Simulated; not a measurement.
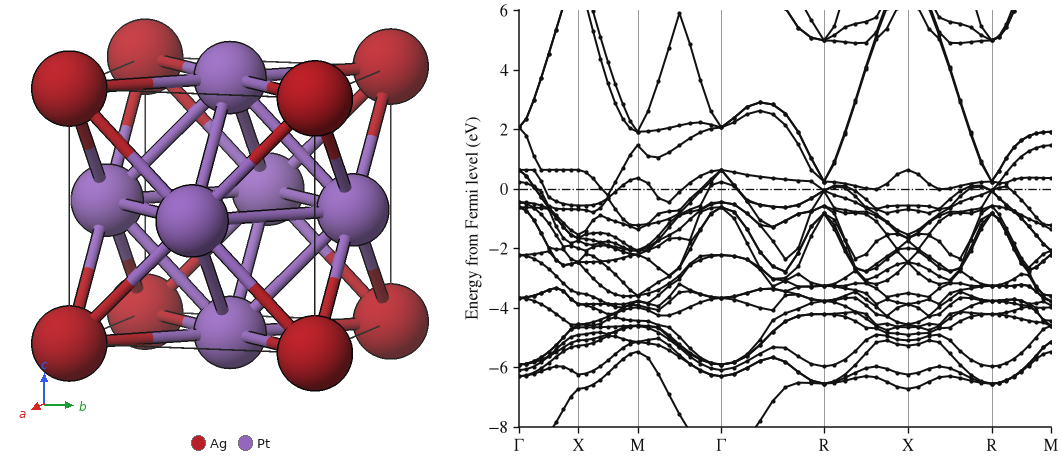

Band structure, beside the structure. Energies are counted from the Fermi level. The path runs straight from each named point to the next.

Structure: AgPt₃, space group Pm-3m (No. 221), 4 atoms in the cell.

DFT, PBE, all-electron PAW with datasets made for the crystal, scalar-relativistic, no spin polarisation, 10×10×10 k mesh, 260 eV cutoff, Fermi-Dirac smearing of 0.05 eV.

### Metal, semiconductor or insulator?

A metal: 5 bands cross the Fermi level along this path.

### Which levels at X lie nearest to the Fermi level?

At X the nearest levels lie 0.56 eV below and 0.64 eV above the Fermi level.

### On which lines of the path do bands cross the Fermi level?

Bands cross the Fermi level on every line of the path.

Spin-orbit coupling is left out, which matters for Pt.

Timing: the run behind this (4 atoms in its input) took 67 s (wall time) on one thread (processor not recorded). The program was a development build.
